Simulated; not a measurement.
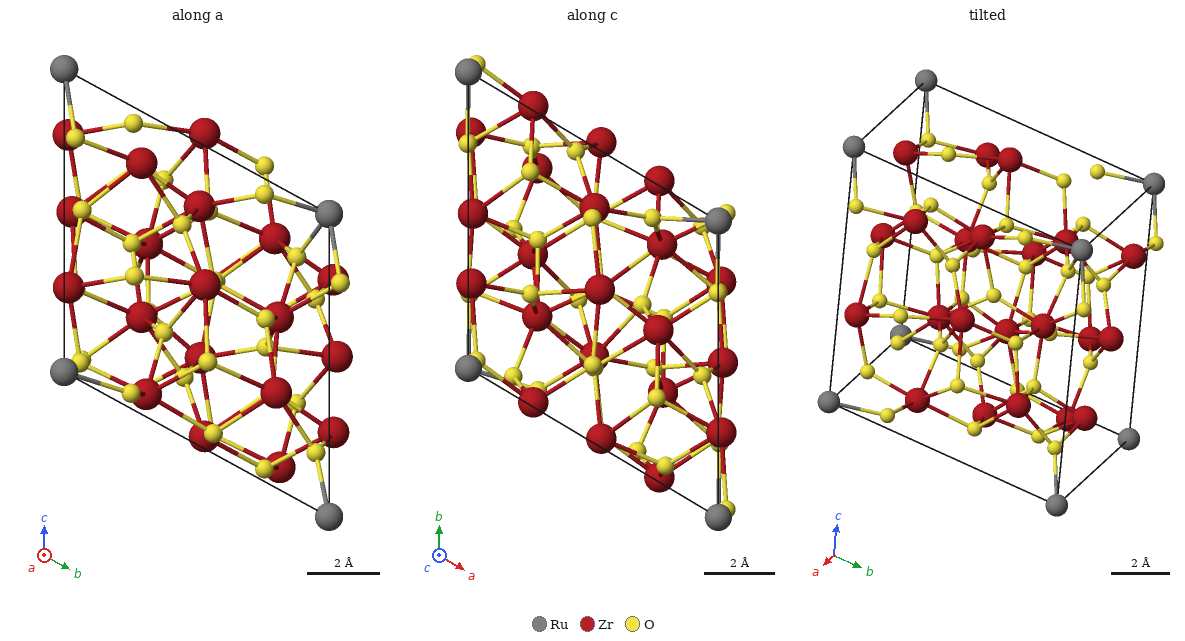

An orthographic ball-and-stick view of the structure, along the a axis, along the c axis and slightly off an axis. Thin lines show the simulation cell, with boundary atoms drawn in all their periodic places.

What is this?

The formula is Zr15RuO32. Its symmetry is the lowest possible, P1. Counting shared atoms by their share gives 15 Zr, 1 Ru, 32 O, or 48 atoms. The Ru atoms are each bonded to six O at about 2.0 to 2.2 Å. Zr is surrounded by seven O at about 2.0 to 2.4 Å. Some metal-metal contacts may not be counted. The bonds build a three-dimensional framework.

Starting structure: a structure listed in the Materials Project, repeated into a supercell with a point defect put in. The atoms were relaxed in a fixed cell with the program, DFT PBE, scalar-relativistic, plane waves, PAW.

Timing: the PBE relaxation behind this (48 atoms in its input) took 2.7 min of wall time on 4 threads of Arm Neoverse V2, with a peak memory of 3.1 GiB. The host was shared, so the time is rough. The program was a development build.
